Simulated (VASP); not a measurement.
System: diamond-type C, space group Fd-3m, 2 atoms in the primitive cell; cubic a = 3.567 Å. Starting point: PBEsol, VASP PAW PBE potentials, release 64 (C_GW), no spin polarisation, no spin-orbit coupling, 8×8×8 k mesh, 450 eV cutoff, Gaussian smearing of 0.01 eV (VASP 6.6.1). Many-body step: G0W0 with cutoff of the response function 230 eV, empty bands 220, GW iterations 1 and frequency points 50.

In PBEsol the smallest gap over these k points is 4.01 eV, with direct gaps of 5.54 eV at Γ, 9.78 eV at (0.38, 0.38, 0.00) and 10.92 eV at K.

Q: What does G0W0 give?

A: Over the k points that were corrected, the smallest gap goes from 4.01 eV in PBEsol (Γ to (0.38, 0.38, 0.00)) to 5.45 eV in G0W0 (Γ to (0.38, 0.38, 0.00)), a change of +1.44 eV (+36 %). Counted from the valence top, the lowest empty level moves by +1.80 eV at Γ, +1.44 eV at (0.38, 0.38, 0.00) and +1.49 eV at K; over the 29 points that were corrected the shifts run from +1.41 to +1.94 eV: a spread of 0.53 eV on a mean of 1.69 eV, so one scissor shift doesn't describe this level. At (0.38, 0.00, 0.00) two empty levels change order: the one that is lowest in PBEsol moves by +1.90 eV. The top filled level also moves against the valence top, by −0.36 eV at (−0.38, 0.50, 0.12). Down to 7.8 eV under the top, the filled levels drop by about 0.06 eV more for each eV of depth, so the valence band is stretched by about 6 %.

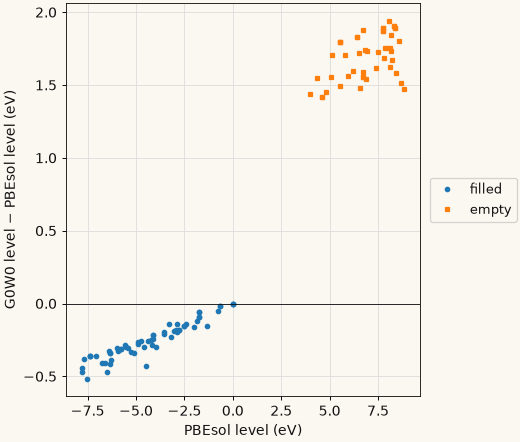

Change of each level from PBEsol to G0W0 against its PBEsol energy, both sets counted from their own valence top. Levels over 8 eV under the top or 5 eV above the conduction bottom aren't drawn.

| k point | PBEsol direct gap (eV) | G0W0 direct gap (eV) |
| --- | --- | --- |
| Γ | 5.54 | 7.34 |
| (0.38, 0.38, 0.00) | 9.78 | 11.54 |
| K | 10.92 | 12.72 |

Bands, screening cutoff and mesh are small and nothing is extrapolated, so the quasiparticle values aren't converged. The PAW data sets were made with another functional. At ambient pressure diamond is metastable; the stable form of carbon is graphite.

The VASP run behind this (2 atoms in its input) took 2.3 min (wall time) on 8 MPI ranks of Intel Xeon Platinum 8488C (Sapphire Rapids). Launch command: `mpirun -np 8 vasp_std > vasp.out`. The host was shared with other jobs.
